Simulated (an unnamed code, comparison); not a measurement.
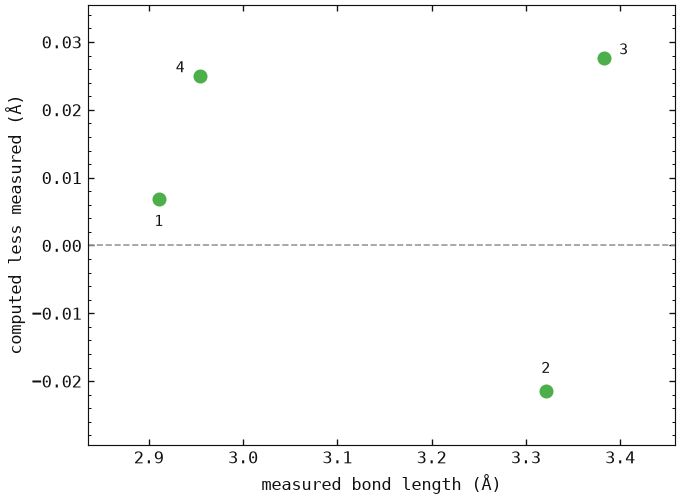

Caption: Comparison of calculated and measured values of the bond length for Ba₅In₄Bi₅ (tetragonal, noncentrosymmetric), space group P4nc (No. 104). The deviations are plotted against the measured values. Points: 1 = In-Bi(c) no.1; 2 = In-Bi(a) no.3; 3 = In-Bi(c) no.4; 4 = In-In no.2.

The measurement: single crystal X-ray diffraction; bulk crystal.

The mean deviation, computed less measured, is 0.009 Å and the mean absolute deviation 0.020 Å. The values, computed (measured): In-Bi(c) no.1 2.917 (2.911); In-Bi(a) no.3 3.300 (3.321); In-Bi(c) no.4 3.411 (3.383); In-In no.2 2.979 (2.954).

Calculation (unnamed code): density functional and related methods for the ideal system with static nuclei, beside a published experiment.

```json
{"setting": "measurement temperature", "value": "293 K"}
{"setting": "method", "value": "r2SCAN"}
{"setting": "wave cutoff", "value": "500 eV"}
{"setting": "k mesh", "value": "4x4x4"}
```

Notes kept with the whole set of runs made for this paper; some concern runs or levels that aren't shown here:
- Cells, moduli and phonons were computed without spin-orbit coupling.

Time and hardware: 6 of the runs behind this (unnamed code; inputs of 28 atoms) took 7.1 s to 6 min of wall time each (median 4.1 min), on 8 threads of Intel Xeon 6975P-C (Granite Rapids). Among them: r2SCAN cell relaxation, 6 min. The hosts were shared, and the unnamed code was a development build.
